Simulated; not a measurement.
Structure data:

```
CELL_PARAMETERS angstrom
3.27115 0.00000 0.00000
-1.63558 2.83290 0.00000
0.00000 0.00000 13.97067
ATOMIC_POSITIONS crystal
W 0.66667 0.33333 0.23658
W 0.33333 0.66667 0.76342
Se 0.66667 0.33333 0.64360
Se 0.33333 0.66667 0.11676
Se 0.66667 0.33333 0.88324
Se 0.33333 0.66667 0.35640
```

> Characterise the structure given above.

Chemical formula WSe₂. The structure has P-3m1 (No. 164) symmetry and a primitive hexagonal lattice. One cell contains 2 W, 4 Se, 6 atoms in all. Around each W lie six Se in a trigonal prismatic arrangement at 2.52 Å. The Se atoms are each bonded to three W in a trigonal pyramidal arrangement at 2.52 Å. Some metal-metal contacts may not be counted. The contacts within bonding distance build WSe2 layers parallel to (001).

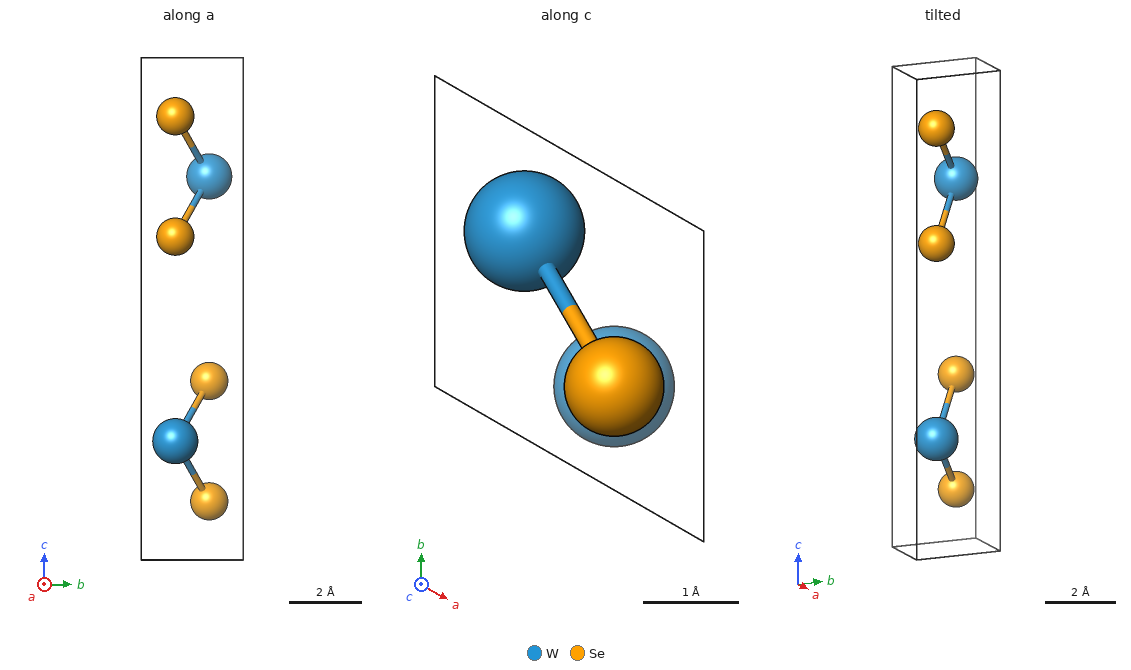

The figure gives a ball-and-stick picture of the atoms, viewed along the a axis, along the c axis and slightly off an axis. One conventional unit cell is framed, with atoms on its boundary repeated.

Origin of the cell: a structure as deposited in the Crystallography Open Database. The crystal was then opened or pressed together across a cut. It was run through an electronic-structure code as a DFT input.

The PBEsol single point behind this (6 atoms in its input) took 5.6 s of wall time on 2 threads of AMD EPYC 7R43 (Zen 3), with a peak memory of 0.54 GiB. Command: `dft run input.yaml --threads 2 --pin off --max-ram 5120MiB --backend cpu --events-out ev --progress --plain --runs-dir out`. The host was shared, so the time is rough. The program was a development build.
